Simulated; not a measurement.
YCu6ClO8

Input

```
crystal:
  lattice:
    - [0.0, 4.646289, 4.646289]
    - [4.646289, 0.0, 4.646289]
    - [4.646289, 4.646289, 0.0]
  atoms:
    - { symbol: "Y", position: [0.0, 0.0, 0.0] }
    - { symbol: Cu, position: [0.0, 0.0, 0.5] }
    - { symbol: Cu, position: [0.5, 0.0, 0.5] }
    - { symbol: Cu, position: [0.0, 0.5, 0.5] }
    - { symbol: Cu, position: [0.5, 0.5, 0.0] }
    - { symbol: Cu, position: [0.0, 0.5, 0.0] }
    - { symbol: Cu, position: [0.5, 0.0, 0.0] }
    - { symbol: Cl, position: [0.5, 0.5, 0.5] }
    - { symbol: O, position: [0.855503, 0.855503, 0.433491] }
    - { symbol: O, position: [0.855503, 0.433491, 0.855503] }
    - { symbol: O, position: [0.433491, 0.855503, 0.855503] }
    - { symbol: O, position: [0.855503, 0.855503, 0.855503] }
    - { symbol: O, position: [0.144497, 0.144497, 0.566509] }
    - { symbol: O, position: [0.144497, 0.566509, 0.144497] }
    - { symbol: O, position: [0.566509, 0.144497, 0.144497] }
    - { symbol: O, position: [0.144497, 0.144497, 0.144497] }
kpoints:
  mp_grid: { grid: [6, 6, 6] }
scf:
  occupations: { method: fermi_dirac, width: 0.05 }
hamiltonian:
  xc: pbe
  pseudopotentials: { kind: paw }
output:
  forces: true
  stress: true
  populations: true
  efg:
    quadrupole_moments_barn: { Cu: -0.22, Cl: -0.08112, O: -0.02558 }
    contact_densities: true
  write_density: true
  write_potential: true
  elf: true
  volumetric_format: npy
```

Run with:

```sh
dft run input.yaml --threads 1 --pin off --max-ram 2560MiB --backend cpu --events-out ev --progress --plain --runs-dir out
```

Below, planes, directions and counts refer to the conventional cell (a = 9.29 Å, b = 9.29 Å, c = 9.29 Å, α = 90.00°, β = 90.00°, γ = 90.00°).

Space group Fm-3m; a cell that goes back to a database of computed crystals (as listed there, or changed since), not necessarily the ambient phase; computed without spin polarisation.

Level of theory: DFT, PBE, plane-wave PAW, default files, scalar-relativistic.

Core electrons are frozen (PAW), and the valence fields are smoothed inside the atomic spheres.

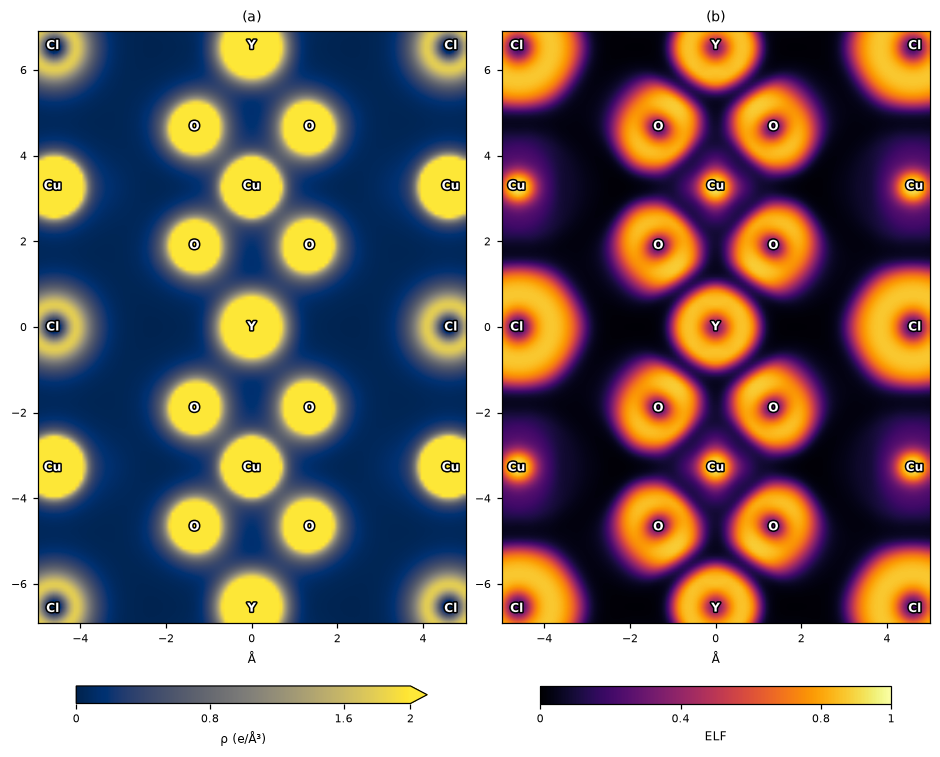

Figure 1. (a) valence charge density (pseudo); (b) electron localisation function on the (011) plane of the conventional cell.

**What do the fields say about this system?**

- The section cuts through Y, Cu, Cl and O sites.
- Cu–O (1.93 Å): ρ is about 0.67 e/Å³ halfway; the ELF peaks at about 0.80 in the valence shell of O, 0.6 Å from its nucleus, and is about 0.25 at the midpoint; no localised pair shows between them.
- Y–O (2.33 Å): ρ is about 0.4 e/Å³ halfway; the ELF peaks at about 0.90 in the valence shell of O, 0.6 Å from its nucleus, and drops to about 0.15 between the two atoms: no shared electron pair shows on this line.
- Cu–Cl (3.29 Å): ρ is about 0.08 e/Å³ halfway; the ELF is about 0.10 at the midpoint (no shared electron pair shows on this line).
- Between the atoms the lowest density in this plane is 0.02 e/Å³.
- The features right at Y and Cu lie inside the PAW spheres, where the map follows smoothed inner orbitals and isn't to be read closely.

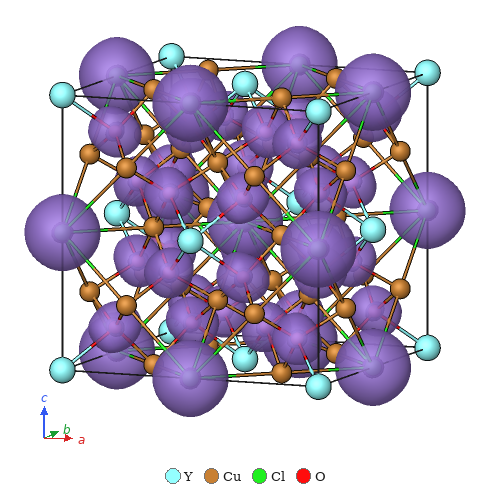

Figure 2. Isosurface of the electron localisation function at 0.65 (purple), seen slightly off an axis. Only the valence region is drawn (cores and ρ < 0.01 e/Å³ removed). Sticks mark near contacts.

**Where are the electrons localised?**

The surface consists of four regions wrapped around Cl (the valence shell of each) and 32 regions wrapped around O (the valence shell of each), counted in one cell of 64 atoms. Any copies at cell faces, edges or corners count once.

**Does the calculation give a band gap?**

It has no gap at the Fermi level in this calculation; for some compounds with open d or f shells that is a failure of the functional, or of the magnetic order tried, and not a property.

Time and hardware: the run behind this (16 atoms in its input) took 38 s on one thread of Arm Neoverse V1. The host was shared, so the time is rough. The program was a development build.
